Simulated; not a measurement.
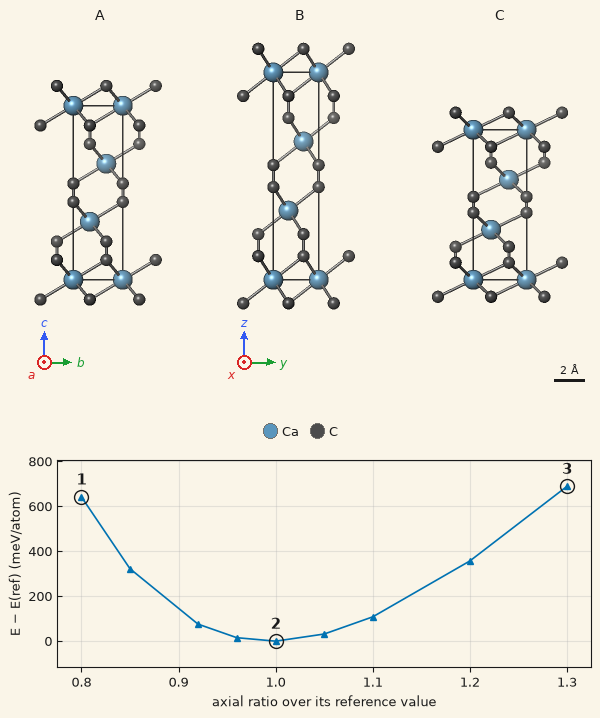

Energy scan for crystalline CaC₂ (R-3m), in which the ratio of the cell's length along z to its lengths across, counted as 1 for the reference, is changed at fixed volume (a c/a path), with the atoms kept at their fractional coordinates. x, y and z are the Cartesian axes of the input. The frames are shuffled; the numbered points of the plot belong to them. The picture is a ball-and-stick view of the conventional cell (3 times the calculation's cell), repeated 1 × 1 × 1 with one cell outlined, seen along the a axis. Lengths and directions refer to the drawn axes.

These are results of an electronic-structure code, DFT LDA, scalar-relativistic, plane waves, PAW, not measurements. (plane-wave cutoff 420 eV; k-point mesh 9 × 9 × 9; occupations gaussian; smearing width 0.05 eV; no spin polarisation). Energies (free energies at the smearing named) are counted from the cell as listed in its source, which wasn't relaxed.

Match the frames to the points.

Point 1 is frame C (the relative ratio 0.80, 642 meV/atom); 2 is frame A (the relative ratio 1.00, 0 meV/atom); 3 is frame B (the relative ratio 1.30, 689 meV/atom). Of the computed points the lowest is at the relative ratio 1.00, 0 meV/atom. At the ends of the scan the energy is 642 meV/atom (0.80) and 689 meV/atom (1.30). The unrelaxed reference is under a pressure of −5.3 GPa. The distortion keeps the space group R-3m. At the relative ratio 1.30 the cell of the drawing goes a 3.889 → 3.563 Å, b 3.889 → 3.563 Å, c 11.862 → 14.129 Å.

Time and hardware: 9 of the runs behind this (LDA single point; inputs of 3 atoms) needed 0.89 to 1.3 s of wall time each (median 0.95 s), on one thread (processor not recorded). The program was a development build.
